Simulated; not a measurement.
Cell and atoms:

```cif
data_structure
_symmetry_space_group_name_H-M 'C 2/m'
_symmetry_Int_Tables_number 12
_cell_length_a 5.6669
_cell_length_b 2.7219
_cell_length_c 5.5091
_cell_angle_alpha 90.000
_cell_angle_beta 119.612
_cell_angle_gamma 90.000
_cell_volume 73.88
loop_
_atom_site_label
_atom_site_type_symbol
_atom_site_symmetry_multiplicity
_atom_site_Wyckoff_symbol
_atom_site_fract_x
_atom_site_fract_y
_atom_site_fract_z
_atom_site_occupancy
Cu1 Cu 2 a 0.00000 0.00000 0.00000 1
Li1 Li 2 c 0.00000 0.00000 0.50000 1
O1 O 4 i 0.92097 0.50000 0.74350 1
```

**What crystal do these data define?**

Chemical formula LiCuO₂. It is base-centred monoclinic, space group C2/m (No. 12). In the cell are 2 Li, 2 Cu, 4 O, which makes 2 formula units. Cu is linked to four O in a square planar arrangement at 1.85 Å. Around each Li lie six O in a distorted octahedral arrangement at 2.08 to 2.11 Å. About every O there are three Li and two Cu (2.08 to 2.11 Å to Li, 1.85 Å to Cu). Some metal-metal contacts may not be counted. With all bonds counted the structure is a three-dimensional framework. Leaving out the bonds to Li, what remains is CuO2 chains along [010].

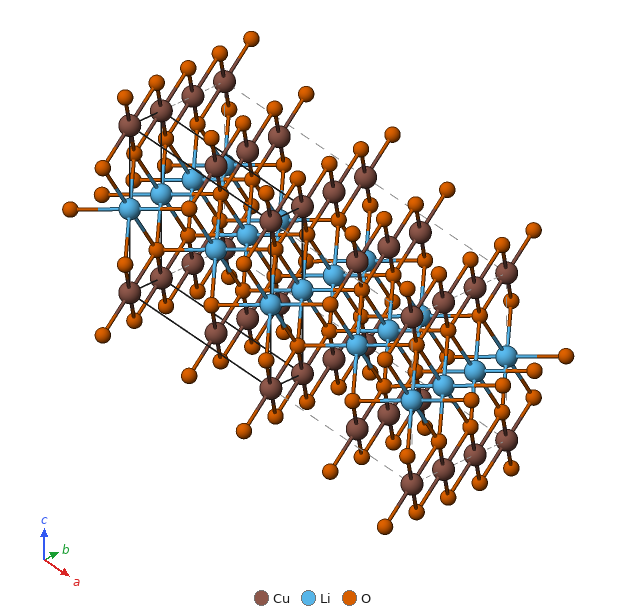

The figure gives a ball-and-stick picture of the atoms, viewed slightly off an axis. The picture spans 2×3×1 cells, one conventional unit cell being drawn with solid lines. Some atoms of the next cells are drawn as well.

The structure was taken from a structure listed in the Materials Project. Earlier steps of the study, as a rule a relaxation of our own, may have changed the cell and positions, so they can lie some per cent off the listed ones. It went into a calculation with the program.

Time and hardware: the PBE single point behind this (4 atoms in its input) took 4 s of wall time on 4 threads of Arm Neoverse V2, with a peak memory of 0.45 GiB. Command: `dft run input.yaml --threads 4 --pin off --max-ram 9216MiB --backend cpu --events-out ev --progress --plain --runs-dir out`. The host was shared with other jobs. The program was a development build.
